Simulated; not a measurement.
## Pt: a changed input and its effect

System: Pt (Fm-3m, 1 atom in the cell).
Method of run A: DFT r2SCAN, scalar-relativistic, plane waves, PAW, no spin polarisation.

The structure derives from an entry of the Crystallography Open Database. Text and figures count atoms from 1; the logs count them from 0 in places.

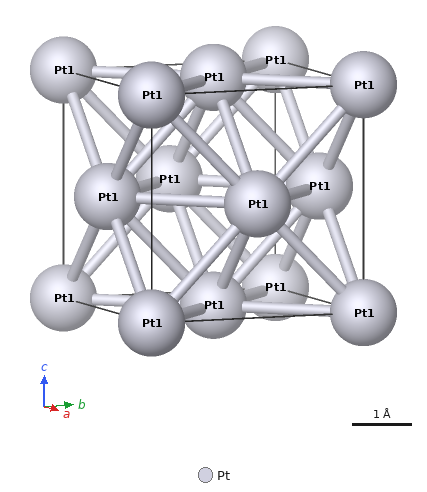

The structure as given in the input (ball-and-stick view of the cell 4 times as large as that of the calculation, set on its symmetry axes, seen slightly off an axis; atoms are numbered from 1 in the order of the input). An atom can appear more than once, as a periodic image. Near neighbours in the periodic cell (some may lie outside the picture): Pt has 12 Pt at 2.77 Å.

Input, run A:
```yaml
crystal:
  lattice:
    - [0.0, 1.9579, 1.9579]
    - [1.9579, 0.0, 1.9579]
    - [1.9579, 1.9579, 0.0]
  atoms:
    - { symbol: Pt, position: [0.0, 0.0, 0.0] }
basis:
  ecutwfc: 500
kpoints:
  mp_grid: { grid: [24, 24, 24] }
hamiltonian:
  xc: r2scan
scf:
  occupations: { method: gaussian, width: 0.15 }
output:
  forces: true
  stress: true
  eigenvalues: true
  write_density: true
  write_potential: true
  elf: true
  volumetric_format: npy
```

Command:
```bash
dft run input.yaml --threads 1 --pin off --max-ram 2560MiB --backend cpu --events-out ev --progress --plain --runs-dir out
```

Hardware: 1 thread of Intel Xeon @ 2.50GHz (Skylake/Cascade Lake), 189 GiB of memory available, shared host.

Output, shortened to warnings, some set-up lines, iterations and results (run A):
```
Basis set: ecut = 500 eV, 339 PW (Γ), exchange–correlation on 96×96×96 points (64 copies of the dense FFT grid, shifted against one another)
Symmetry: 48 space group operations
k-points: 413 of 13824
Initial density: superposition of atomic densities (neutral atoms: chi_scale 0, normalization atom), corrected by the library's trained network
[...]
SCF iter   1: F=—  HF=-12536.787569 eV  |F-HF|=—  |Δ(HF+E_count)|=         —  Δρ=1.35e-2  dr2=2.07e-2  dr2_τ=1.19e-2  ethr=1.77e-3  ⟨swp⟩=5.0  Hψ=29315  notcnv=0
SCF iter   2: F=—  HF=-12536.792417 eV  |F-HF|=—  |Δ(HF+E_count)|=   4.85e-3  Δρ=6.58e-3  dr2=4.14e-3  dr2_τ=6.19e-4  ethr=1.15e-4  ⟨swp⟩=1.1  Hψ=8905  notcnv=0
SCF iter   3: F=—  HF=-12536.792755 eV  |F-HF|=—  |Δ(HF+E_count)|=   3.38e-4  Δρ=1.11e-3  dr2=1.09e-4  dr2_τ=7.85e-6  ethr=2.30e-5  ⟨swp⟩=2.1  Hψ=7114  notcnv=0
SCF iter   4: F=—  HF=-12536.792803 eV  |F-HF|=—  |Δ(HF+E_count)|=   4.81e-5  Δρ=1.94e-4  dr2=4.47e-6  dr2_τ=5.36e-7  ethr=6.07e-7  ⟨swp⟩=2.0  Hψ=7354  notcnv=0
SCF iter   5: F=—  HF=-12536.792807 eV  |F-HF|=—  |Δ(HF+E_count)|=   4.01e-6  Δρ=3.51e-5  dr2=8.04e-8  dr2_τ=1.19e-8  ethr=2.48e-8  ⟨swp⟩=2.7  Hψ=9176  notcnv=0
SCF iter   6: F=-12536.792808 eV  HF=-12536.792808 eV  |F-HF|=1.18e-8  |Δ(HF+E_count)|=   9.03e-8  Δρ=1.76e-5  dr2=2.24e-8  dr2_τ=2.02e-9  ethr=4.47e-10  ⟨swp⟩=5.8  Hψ=29534  …
SCF 1 converged in 6 iterations: F = -12536.792808 eV  dr2 = 2.24e-8
SCF converged after 6 iterations
Free energy (F): -12536.792808 eV
Harris-Foulkes:  -12536.792808 eV  (|F-HF|=1.18e-8)
Internal energy: -12536.772084 eV  (E = F + TS)
E sigma→0 (E₀):  -12536.782446 eV
Entropy (-TS):   -0.020723 eV (-20.723 meV/atom)
Fermi energy:    23.267385 eV
--- Per-component energies (eV) ---
  E_band       = -144.918363
  E_kinetic    = 638.616797
  E_local      = -1459.536203  (includes V_loc(G=0)·N_el)
  E_nonlocal   = 202.019880
  E_hartree    = 544.106551
  E_xc         = -250.495563
  E_vxc        = -338.081547  (∫ρ·V_xc dr)
  E_paw        = -9479.932184  (= ΣΔE_a)
  E_vpaw       = -297.741055  (= ΣTr[D̂ρ^β])
  E_aug_tail   = 0.000150  (compensation charges beyond the density's cutoff)
  E_vtau       = 21.585690  (kinetic-family band-sum trace: ∫τ·v_τ [+ j·A + Jᵃ·Aᵃ] dr)
  E_ewald      = -2731.320018
  E_core_change = -0.231494  (= ΣΔE_core)
  E_smearing   = -0.020723  (= −TS)
  E_closure    = 0.000000  (closes the sum)
  Σ components = -12536.792808   (vs F -12536.792808, Δ=0.00e0)
--- Forces (eV/Å), atoms counted from 1 ---
  atom   1  Pt    -0.00000000     0.00000000     0.00000000
  max |Σ_I F_I| component: 9.76e-33 eV/Å
--- Stress (GPa, compression-positive) ---
        5.386563       0.000000       0.000000
        0.000000       5.386563       0.000000
        0.000000      -0.000000       5.386563
  P = ⅓ Tr σ = 5.3866 GPa (53.866 kbar)
```

The input of run B differs as follows (lines with − go, lines with + come):
```diff
-  mp_grid: { grid: [24, 24, 24] }
+  mp_grid: { grid: [20, 20, 20] }
-  write_density: true
-  write_potential: true
-  elf: true
-  volumetric_format: npy
```

How does run B compare with run A?

The free energy of run B is 0.48 meV per atom lower, which measures how much it depends on this numerical setting. The number of SCF iterations is the same. The irreducible k-points go from 413 to 256. On the same kind of shared host run B took about 0.54 times as long.

Output, shortened to warnings, some set-up lines, iterations and results (run B):
```
Basis set: ecut = 500 eV, 339 PW (Γ), exchange–correlation on 96×96×96 points (64 copies of the dense FFT grid, shifted against one another)
Symmetry: 48 space group operations
k-points: 256 of 8000
Initial density: superposition of atomic densities (neutral atoms: chi_scale 0, normalization atom), corrected by the library's trained network
[...]
SCF iter   1: F=—  HF=-12536.788504 eV  |F-HF|=—  |Δ(HF+E_count)|=         —  Δρ=1.38e-2  dr2=2.18e-2  dr2_τ=1.19e-2  ethr=1.77e-3  ⟨swp⟩=5.0  Hψ=18220  notcnv=0
SCF iter   2: F=—  HF=-12536.792914 eV  |F-HF|=—  |Δ(HF+E_count)|=   4.41e-3  Δρ=6.62e-3  dr2=4.28e-3  dr2_τ=6.51e-4  ethr=1.21e-4  ⟨swp⟩=1.1  Hψ=5461  notcnv=0
SCF iter   3: F=—  HF=-12536.793232 eV  |F-HF|=—  |Δ(HF+E_count)|=   3.19e-4  Δρ=1.14e-3  dr2=1.17e-4  dr2_τ=7.98e-6  ethr=2.38e-5  ⟨swp⟩=2.1  Hψ=4388  notcnv=0
SCF iter   4: F=—  HF=-12536.793283 eV  |F-HF|=—  |Δ(HF+E_count)|=   5.06e-5  Δρ=2.04e-4  dr2=5.00e-6  dr2_τ=5.66e-7  ethr=6.49e-7  ⟨swp⟩=2.0  Hψ=4545  notcnv=0
SCF iter   5: F=—  HF=-12536.793287 eV  |F-HF|=—  |Δ(HF+E_count)|=   4.42e-6  Δρ=3.65e-5  dr2=9.22e-8  dr2_τ=1.23e-8  ethr=2.78e-8  ⟨swp⟩=2.8  Hψ=5724  notcnv=0
SCF iter   6: F=-12536.793287 eV  HF=-12536.793287 eV  |F-HF|=1.12e-8  |Δ(HF+E_count)|=   9.15e-8  Δρ=1.82e-5  dr2=2.50e-8  dr2_τ=2.12e-9  ethr=5.12e-10  ⟨swp⟩=2.9  Hψ=11653  …
SCF 1 converged in 6 iterations: F = -12536.793287 eV  dr2 = 2.50e-8
SCF converged after 6 iterations
Free energy (F): -12536.793287 eV
Harris-Foulkes:  -12536.793287 eV  (|F-HF|=1.12e-8)
Internal energy: -12536.775123 eV  (E = F + TS)
E sigma→0 (E₀):  -12536.784205 eV
Entropy (-TS):   -0.018164 eV (-18.164 meV/atom)
Fermi energy:    23.283691 eV
--- Per-component energies (eV) ---
  E_band       = -144.849639
  E_kinetic    = 638.642520
  E_local      = -1459.644857  (includes V_loc(G=0)·N_el)
  E_nonlocal   = 202.037496
  E_hartree    = 544.175168
  E_xc         = -250.494591
  E_vxc        = -338.079760  (∫ρ·V_xc dr)
  E_paw        = -9479.939496  (= ΣΔE_a)
  E_vpaw       = -297.746358  (= ΣTr[D̂ρ^β])
  E_aug_tail   = 0.000150  (compensation charges beyond the density's cutoff)
  E_vtau       = 21.585583  (kinetic-family band-sum trace: ∫τ·v_τ [+ j·A + Jᵃ·Aᵃ] dr)
  E_ewald      = -2731.320018
  E_core_change = -0.231494  (= ΣΔE_core)
  E_smearing   = -0.018164  (= −TS)
  E_closure    = 0.000000  (closes the sum)
  Σ components = -12536.793287   (vs F -12536.793287, Δ=0.00e0)
--- Forces (eV/Å), atoms counted from 1 ---
  atom   1  Pt    -0.00000000     0.00000000     0.00000000
  max |Σ_I F_I| component: 6.16e-33 eV/Å
--- Stress (GPa, compression-positive) ---
        5.384075       0.000000      -0.000000
        0.000000       5.384075      -0.000000
        0.000000       0.000000       5.384075
  P = ⅓ Tr σ = 5.3841 GPa (53.841 kbar)
```

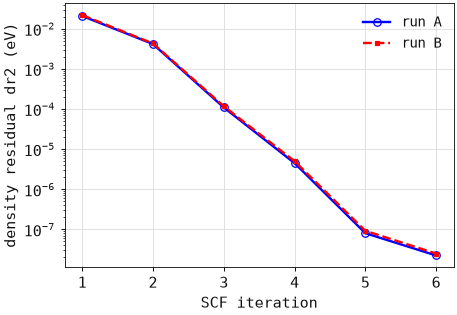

Convergence of the two runs: density residual dr2 against the SCF iteration. Run A takes 6 iterations in all, and run B takes 6.

The two runs side by side:

| quantity | run A | run B |
| --- | --- | --- |
| outcome | converged | converged |
| free energy per atom (eV) | −12536.7928 | −12536.7933 |
| energy per atom, smearing taken to zero (eV) | −12536.7824 | −12536.7842 |
| gap on the mesh (eV) | 0.00 | 0.00 |
| pressure (GPa) | 5.39 | 5.38 |
| largest force (eV/Å) | 0.000 | 0.000 |
| SCF iterations | 6 | 6 |
| irreducible k-points | 413 | 256 |
| plane waves at Γ | 339 | 339 |
| wall time (shared host) | 23 s | 12 s |

For both runs: Spin–orbit coupling is left out, which matters for Pt. The cell is under a pressure of 5.4 GPa at this level, so it is not at its volume of zero pressure.
